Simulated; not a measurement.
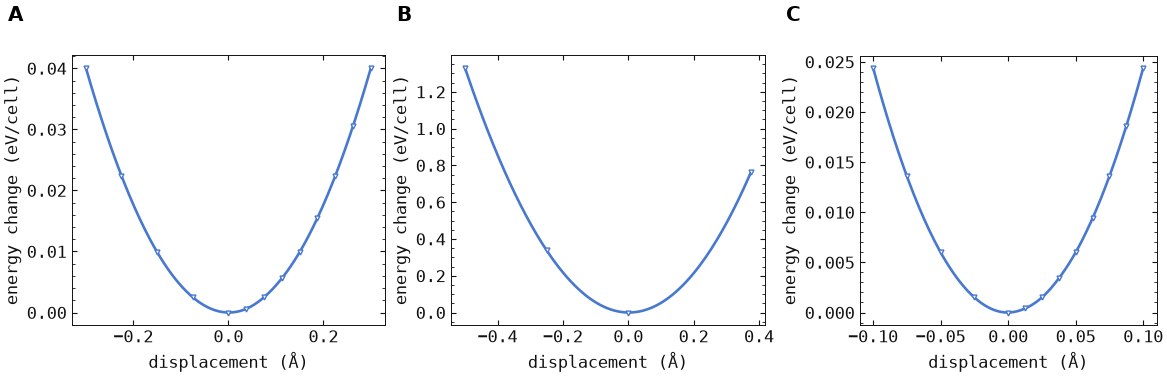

Each panel shows the energy change against displacement for one of these solids: CsBr, Pm-3m (No. 221), 39.4 Å³/atom, moved element Br, direction [1.0, 0.0, 0.0]; HfN, Fm-3m (No. 225), 11.8 Å³/atom, moved element Hf, direction [0.70711, 0.70711, 0.0]; ZnCu, Pm-3m (No. 221), 12.8 Å³/atom, moved element Zn, direction [-0.57735, -0.57735, -0.57735].

Calculation: all atoms of one element of a crystal moved along a line, all else fixed, by plane-wave density functional theory with PAW datasets, free energies less that of the undisturbed cell, pressure positive in compression; scalar-relativistic. Level: PBE, no spin polarisation.

Q: Match the panels to the solids.

A: A is CsBr (energy change from 0.0000 eV/cell to 0.0401 eV/cell); B is HfN (energy change from 0.00 eV/cell to 1.33 eV/cell); C is ZnCu (energy change from 0.0000 eV/cell to 0.0244 eV/cell).

For CsBr, limits of the calculation: reference crystal is not relaxed.

For HfN, limits of the calculation: no spin polarisation, a magnetic state may lie lower.

For ZnCu, limits of the calculation: reference crystal is not relaxed.

Time and hardware: 22 of the runs behind this (PBE single point; inputs of 2 atoms) took 2 to 83 s of wall time each (median 16 s), on one thread of Arm Neoverse V1. Launch command: `dft run input.yaml --threads 1 --pin off --max-ram 2560MiB --backend cpu --events-out ev --progress --plain --runs-dir out`. The hosts were shared with other jobs. The program was a development build.
